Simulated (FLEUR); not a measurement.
## Energy of NaFeO$_{2}$ along an even scaling of the cell

System: NaFeO$_{2}$ (R-3m, 4 atoms in the cell).
Method: Kohn-Sham DFT of a periodic cell, PBEsol, all-electron, spin-polarised (FLEUR MaX-R8.1 (later development tree)).

The 7 runs differ only in the geometry, by an even scaling of the cell at fixed fractional positions. The structure derives from a Materials Project entry.

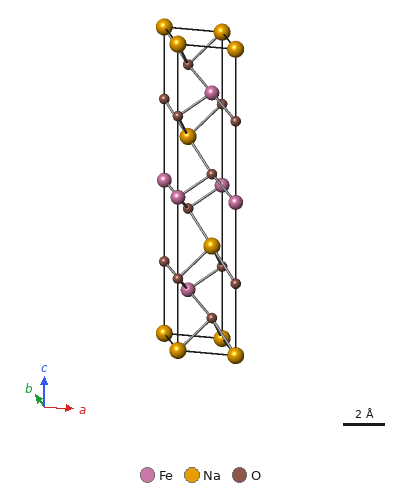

Figure 1. The structure of run 4 (ball-and-stick view of the cell 3 times as large as that of the calculation, set on its symmetry axes, seen at an oblique angle). An atom can appear more than once, as a periodic image.

**Input of run 4**
```
<?xml version="1.0" encoding="UTF-8" standalone="no"?>
<fleurInput fleurInputVersion="0.39">
   <comment>
      NaFeO2                                                                                              
   </comment>
   <calculationSetup>
      <cutoffs Kmax="4.95" Gmax="15.3" GmaxXC="15.3" numbands="0"/>
      <scfLoop itmax="60" minDistance="0.00001" maxIterBroyd="15" imix="Anderson" alpha="0.05" precondParam="0.0" spinf="2.0" sdNocoIR="T"/>
      <coreElectrons ctail="T" frcor="F" kcrel="0" coretail_lmax="0"/>
      <xcFunctional name="PBEs" relativisticCorrections="F"/>
      <magnetism jspins="2"/>
      <soc l_soc="F" theta="0.0" phi="0.0" spav="F"/>
      <expertModes spex="0" secvar="F"/>
      <geometryOptimization l_f="F" forcealpha="1.0" forcemix="BFGS" epsdisp="0.00001" epsforce="0.00001"/>
      <ldaU l_linMix="F" mixParam="0.05" spinf="1.0"/>
   </calculationSetup>
   <cell>
      <bzIntegration valenceElectrons="37.0" mode="hist" fermiSmearingEnergy="0.00183747">
         <kPointListSelection listName="default-1"/>
         <!-- k-points included here -->
         <xi:include xmlns:xi="http://www.w3.org/2001/XInclude" href="kpts.xml"> </xi:include>
      </bzIntegration>
      <!-- symmetry operations included here -->
      <xi:include xmlns:xi="http://www.w3.org/2001/XInclude" href="sym.xml"> </xi:include>
      <bulkLattice scale="1.0">
         <bravaisMatrix>
            <row-1>    2.8516023809952529     1.6463734022133039    10.0855717271345586</row-1>
            <row-2>   -2.8516023809952529     1.6463734022133039    10.0855717271345586</row-2>
            <row-3>    0.0000000000000000    -3.2927468046155806    10.0855717271345586</row-3>
         </bravaisMatrix>
      </bulkLattice>
   </cell>
   <atomSpecies>
      <species name="Iron (Fe) 3.000" element="Fe" atomicNumber="26">
         <mtSphere radius="1.98" gridPoints="675" logIncrement="0.018"/>
         <atomicCutoffs lmax="8" lnonsphr="8"/>
         <electronConfig flipSpins="F">
            <coreConfig>(1s1/2) (2s1/2) (2p1/2) (2p3/2)</coreConfig>
            <valenceConfig>(3s1/2) (3p1/2) (3p3/2) (4s1/2) (3d3/2) (3d5/2)</valenceConfig>
            <stateOccupation state="(3d3/2)" spinUp="1.5" spinDown="0.9"/>
            <stateOccupation state="(3d5/2)" spinUp="3.0" spinDown="0.6"/>
         </electronConfig>
         <energyParameters s="4" p="4" d="3" f="4"/>
         <lo type="SCLO" l="0" n="3" eDeriv="0"/>
         <lo type="SCLO" l="1" n="3" eDeriv="0"/>
         <lo type="SCLO" l="1" n="3" eDeriv="1"/>
         <lo type="SCLO" l="2" n="3" eDeriv="2"/>
         <lo type="SCLO" l="3" n="4" eDeriv="2"/>
      </species>
      <species name="Sodium (Na)" element="Na" atomicNumber="11">
         <mtSphere radius="2.48" gridPoints="843" logIncrement="0.014"/>
         <atomicCutoffs lmax="10" lnonsphr="10"/>
         <electronConfig flipSpins="F">
            <coreConfig>(1s1/2)</coreConfig>
            <valenceConfig>(2s1/2) (2p1/2) (2p3/2) (3s1/2)</valenceConfig>
            <stateOccupation state="(3s1/2)" spinUp="0.500000" spinDown="0.500000"/>
         </electronConfig>
         <energyParameters s="3" p="2" d="3" f="4"/>
         <lo type="SCLO" l="0" n="2" eDeriv="0"/>
         <lo type="HELO" l="1" n="3" eDeriv="0"/>
         <lo type="HELO" l="1" n="3" eDeriv="1"/>
         <lo type="SCLO" l="2" n="3" eDeriv="2"/>
         <lo type="SCLO" l="3" n="4" eDeriv="2"/>
      </species>
      <species name="Oxygen (O)" element="O" atomicNumber="8">
         <mtSphere radius="1.51" gridPoints="517" logIncrement="0.021"/>
         <atomicCutoffs lmax="8" lnonsphr="8"/>
         <electronConfig flipSpins="F">
            <coreConfig>(1s1/2)</coreConfig>
            <valenceConfig>(2s1/2) (2p1/2) (2p3/2)</valenceConfig>
            <stateOccupation state="(2p1/2)" spinUp="0.666667" spinDown="0.666667"/>
            <stateOccupation state="(2p3/2)" spinUp="1.333333" spinDown="1.333333"/>
         </electronConfig>
         <energyParameters s="2" p="2" d="3" f="4"/>
         <lo type="SCLO" l="0" n="2" eDeriv="2"/>
         <lo type="SCLO" l="1" n="2" eDeriv="2"/>
         <lo type="SCLO" l="2" n="3" eDeriv="2"/>
      </species>
   </atomSpecies>
   <atomGroups>
      <atomGroup species="Iron (Fe) 3.000">
         <relPos label="                   1">1.000/2.000 1.000/2.000 1.000/2.000</relPos>
         <force calculate="T" relaxXYZ="TTT"/>
      </atomGroup>
      <atomGroup species="Sodium (Na)">
         <relPos label="                   2">.0000000000 .0000000000 .0000000000</relPos>
         <force calculate="T" relaxXYZ="TTT"/>
      </atomGroup>
      <atomGroup species="Oxygen (O)">
         <relPos label="                   3">.2348611600 .2348611600 .2348611600</relPos>
         <relPos label="                   4">-.2348611600 -.2348611600 -.2348611600</relPos>
         <force calculate="T" relaxXYZ="TTT"/>
      </atomGroup>
   </atomGroups>
   <output dos="F" band="F" slice="F">
      <checks vchk="F" cdinf="F"/>
      <bandDOS minEnergy="-.5*Htr" maxEnergy="0.5*Htr" sigma="0.015" storeEVData="T"/>
      <vacuumDOS vacdos="F" integ="F" star="F" nstars="0" locx1="0.0" locy1="0.0" locx2="0.0" locy2="0.0" nstm="0" tworkf="0.0"/>
      <unfoldingBand unfoldBand="F" supercellX="1" supercellY="1" supercellZ="1"/>
      <plotting iplot="0" polar="F">
         <plot TwoD="T" vec1="  1.0  0.0  0.0" vec2="  0.0  1.0  0.0" vec3="  0.0  0.0  1.0" zero="  0.0  0.0  0.0" file="plot"/>
      </plotting>
      <chargeDensitySlicing numkpt="0" minEigenval="0.0" maxEigenval="0.0" nnne="0" pallst="F"/>
      <specialOutput eonly="F"/>
      <moessbauerParams electricFieldGradient="T" isomerShift="T" coreHyperfine="T" valenceHyperfine="T"/>
      <magneticCircularDichroism mcd="F" energyLo="-10.0" energyUp="0.0"/>
   </output>
  <!-- We include the file relax.xml here to enable relaxations (see documentation) -->
  <xi:include xmlns:xi="http://www.w3.org/2001/XInclude" href="relax.xml"> <xi:fallback/> </xi:include>
</fleurInput>
```

Command:
```bash
inpgen -f crystal.txt -profile fastHighL; mpirun -n 4 fleur_MPI -pe_per_kpt 1
```

Run 3 has the same physical settings and fractional positions; its lattice vectors (Å) are:
```
   1.498875    0.865376    5.301234
  -1.498875    0.865376    5.301234
   0.000000   -1.730752    5.301234
```

**Results, with one run withheld**

```tsv
run	volume per atom (Å³)	free energy per atom, from the lowest run given (meV)
1	9.893	11.81
2	10.104	4.72
3	10.314	?
4	10.525	0.00
5	10.735	2.61
6	10.946	8.42
7	11.156	17.19
```

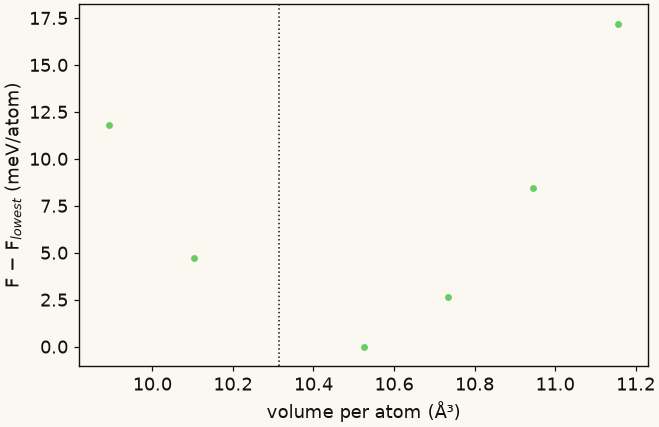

Figure 2. Free energy per atom of the runs given; the dotted line marks run 3.

Estimate the energy of run 3 from the others.

A cubic polynomial in V^(−2/3) (the Birch–Murnaghan form), fitted to the 6 runs given, misses them by at most 0.07 meV per atom. With x = V^(−2/3) − 0.20797 Å⁻², it reads F = 0.1621 − 443.77 x + 2.1353e+05 x² − 2.3333e+06 x³ (meV per atom). At run 3 it gives 0.75 meV per atom, and the run itself gives 0.68. The fit has its minimum at 10.464 Å³ per atom, where V d²F/dV² gives 123 GPa. Cell shape and fractional positions are held, so this is the stiffness under even scaling; the relaxed bulk modulus wasn't computed.

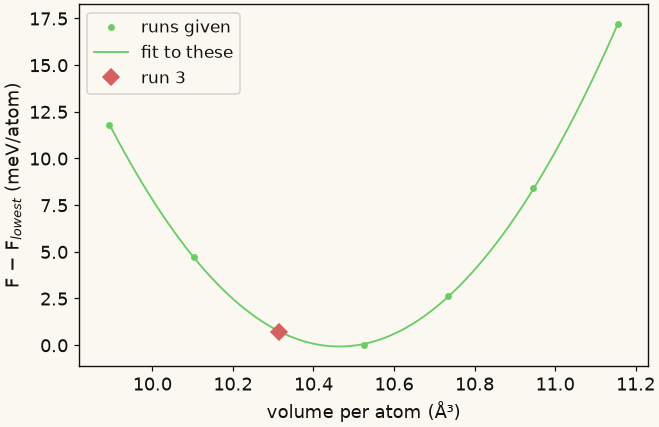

Figure 3. The fit and the withheld run.

**Output (run 3)**
```
Welcome to FLEUR        (www.flapw.de)
      MaX-Release 8.1          (www.max-centre.eu)

 ========== k-point set info ==========
 Selected k-point list: default-1
 k-point list type: mesh
 10 x 10 x 10
 Number of k points: 116

 ------------Calculation Setup---------------------------
 Number of MPI-tasks      :            4
 Number of PE/node        :            4
 Number of OMP-threads    :            1
 Using exactly            1  PE per kpt
 Using exactly            1  PE per kpt
 Using exactly            1  PE per kpt
 Using exactly            1  PE per kpt
 k-points in parallel     :            4
 pe's per k-point         :            1
 No of k-point loops      :           29
 Eigenvalue solver        :       lapack
 Number of basis functions:          731
 Approximate size of matrices (H+S) per k-point:         0.008 GB
 --------------------------------------------------------

 Iteration:     1   Distance:      29.44618057 me/bohr^3

 Iteration:     2   Distance:      26.49774833 me/bohr^3

 Iteration:     3   Distance:      25.86938608 me/bohr^3

 Iteration:     4   Distance:      14.17960494 me/bohr^3

 Iteration:     5   Distance:      10.25821692 me/bohr^3

 Iteration:     6   Distance:      14.08981320 me/bohr^3

 Iteration:     7   Distance:      12.42590039 me/bohr^3

 Iteration:     8   Distance:       9.87639247 me/bohr^3

 Iteration:     9   Distance:       9.69590180 me/bohr^3

 Iteration:    10   Distance:       7.71476253 me/bohr^3

 Iteration:    11   Distance:       5.28852892 me/bohr^3

 Iteration:    12   Distance:       2.67809571 me/bohr^3

 Iteration:    13   Distance:       2.91960857 me/bohr^3

 Iteration:    14   Distance:       2.56154372 me/bohr^3

 Iteration:    15   Distance:       2.50004039 me/bohr^3

 Iteration:    16   Distance:       2.17878554 me/bohr^3

 Iteration:    17   Distance:       1.07426716 me/bohr^3

 Iteration:    18   Distance:       0.58751518 me/bohr^3

 Iteration:    19   Distance:       0.83282215 me/bohr^3

 Iteration:    20   Distance:       0.55051028 me/bohr^3

 Iteration:    21   Distance:       0.23162709 me/bohr^3

 Iteration:    22   Distance:       0.15956472 me/bohr^3

 Iteration:    23   Distance:       0.03418559 me/bohr^3

 Iteration:    24   Distance:       0.00949673 me/bohr^3

 Iteration:    25   Distance:       0.04036627 me/bohr^3

 Iteration:    26   Distance:       0.02818305 me/bohr^3

 Iteration:    27   Distance:       0.01504750 me/bohr^3

 Iteration:    28   Distance:       0.00452673 me/bohr^3

 Iteration:    29   Distance:       0.00107245 me/bohr^3

 Iteration:    30   Distance:       0.00096463 me/bohr^3

 Iteration:    31   Distance:       0.00044892 me/bohr^3

 Iteration:    32   Distance:       0.00015318 me/bohr^3

 Iteration:    33   Distance:       0.00009520 me/bohr^3

 Iteration:    34   Distance:       0.00003897 me/bohr^3

 Iteration:    35   Distance:       0.00006589 me/bohr^3

 Iteration:    36   Distance:       0.00001019 me/bohr^3

 Iteration:    37   Distance:       0.00000310 me/bohr^3

 ********************************************************************
 Run finished successfully
 Stop message:
   all done
 ********************************************************************
```

Wall times with 4 atoms in the input: PBEsol single point, 7 min; PBEsol equation of state (6 runs), 6.6 to 8.8 min each. They ran on 4 MPI ranks of Arm Neoverse V2. Each time covers all that its run computed. The hosts were shared, so the times are rough.
